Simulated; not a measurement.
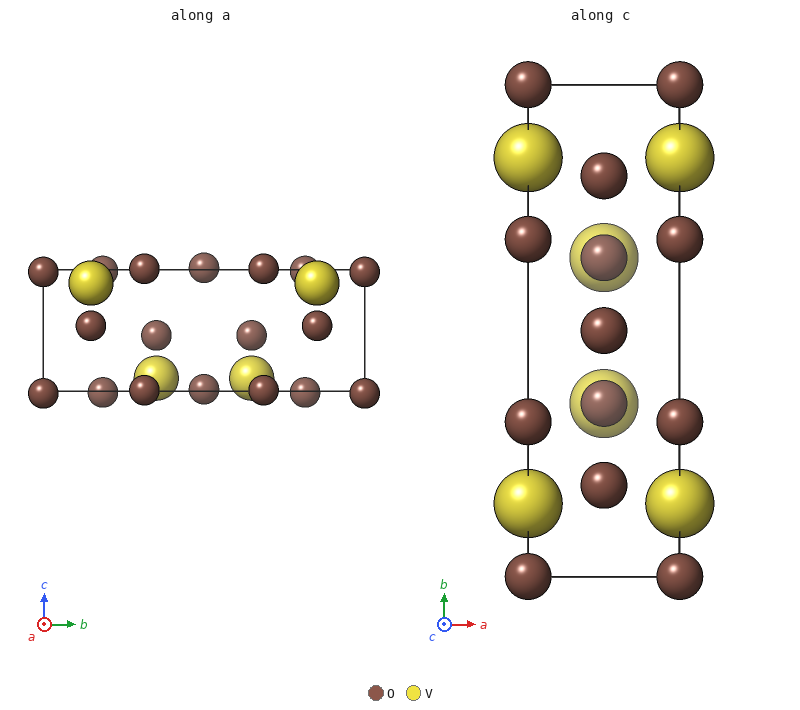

Shown here is a spheres-only view of the crystal, taken along the a axis and along the c axis. The edges of the conventional unit cell are marked.

V₂O₅, space group Pmmn (No. 59), a = 3.54 Å, b = 11.50 Å, c = 4.34 Å, α = 90.00°, β = 90.00°, γ = 90.00°.

Results below were computed with DFT, PAW plane waves, PBE; the settings were plane waves up to 420 eV, k-points about 0.25 Å⁻¹ apart, cold smearing of 0.17 eV, no spin polarisation.

**Classify it as metallic or gapped, with the value.**

A semiconductor at this level, with a gap of 2.04 eV on the k-mesh (the true edges may lie between mesh points, so the gap can be somewhat smaller).

**What is the pressure at this volume?**

The computed pressure is 13.1 GPa (compressed: it would expand). The stress isn't hydrostatic: its largest component is 21.3 GPa in size.

The model is a structure as deposited in the Crystallography Open Database; its atoms and cell weren't optimised. It went into a calculation with the program.

At this level of theory the cell isn't at rest (compressed, at 13 GPa and force components up to 3.2 eV/Å), so its distances can differ from those at equilibrium, the more so the softer the solid.

The run behind this (14 atoms in its input) took 3.3 min of wall time on one thread (processor not recorded). The program was a development build.
